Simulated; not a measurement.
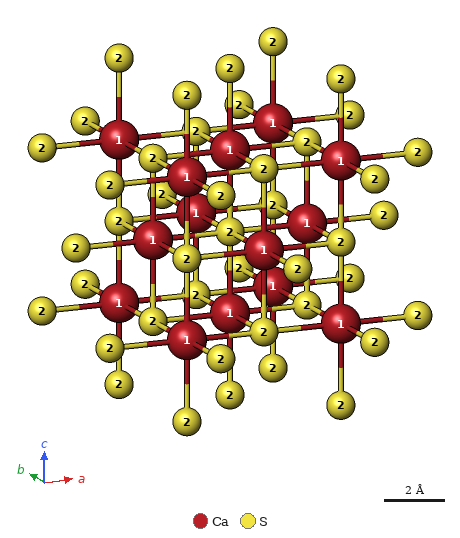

The starting point is a symmetric starting cell of CaS. Style: ball-and-stick. Shown: the conventional cell (4 times the calculation's cell), slightly off an axis. Lengths and directions refer to the drawn axes.

These are results of DFT r2SCAN, scalar-relativistic, plane waves, PAW, not measurements. Settings: plane-wave cutoff 500 eV; k-point mesh 8 × 8 × 8; occupations gaussian; smearing width 0.02 eV; no spin polarisation.

Now this is done to it. All lengths are scaled by −2.0 % (volume −5.8 %), the atoms keeping their fractional coordinates. No relaxation follows. The starting cell wasn't computed here and needn't be at equilibrium, so the pressure needn't be due to the change alone.

Input file:
```yaml
crystal:
  lattice:
    - [0.0, 2.78656645, 2.78656645]
    - [2.78656645, 0.0, 2.78656645]
    - [2.78656645, 2.78656645, 0.0]
  atoms:
    - { symbol: Ca, position: [0.0, 0.0, 0.0] }
    - { symbol: S, position: [0.5, 0.5, 0.5] }
basis:
  ecutwfc: 500
kpoints:
  mp_grid: { grid: [8, 8, 8] }
hamiltonian:
  xc: r2scan
scf:
  occupations: { method: gaussian, width: 0.02 }
output:
  forces: true
  stress: true
  eigenvalues: true
```

Run as
```bash
dft run input.yaml --threads 1 --pin off --max-ram 1331MiB --backend cpu --events-out ev --progress --plain --runs-dir out
```

What does the calculation give for the changed structure?

Answer. Among the bonded contacts that change: Ca–S 2.843 → 2.787 Å. The space group stays Fm-3m (No. 225). The pressure is 4.6 GPa (not all of it need come from the change, since the unchanged cell can be under pressure at this level too). All forces vanish by symmetry.

The changed structure in the same view:

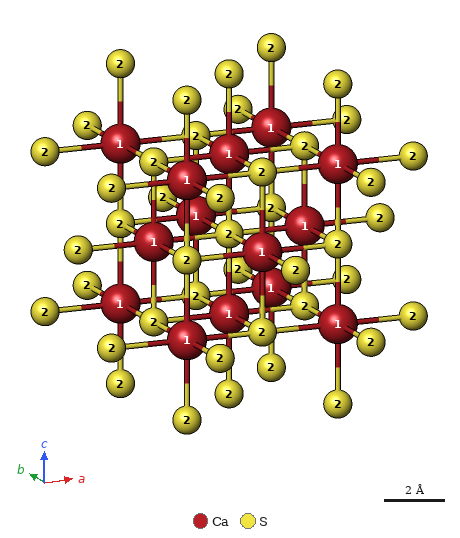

The r2SCAN single point behind this (2 atoms in its input) took 4.5 s of wall time on one thread (processor not recorded). The program was a development build.
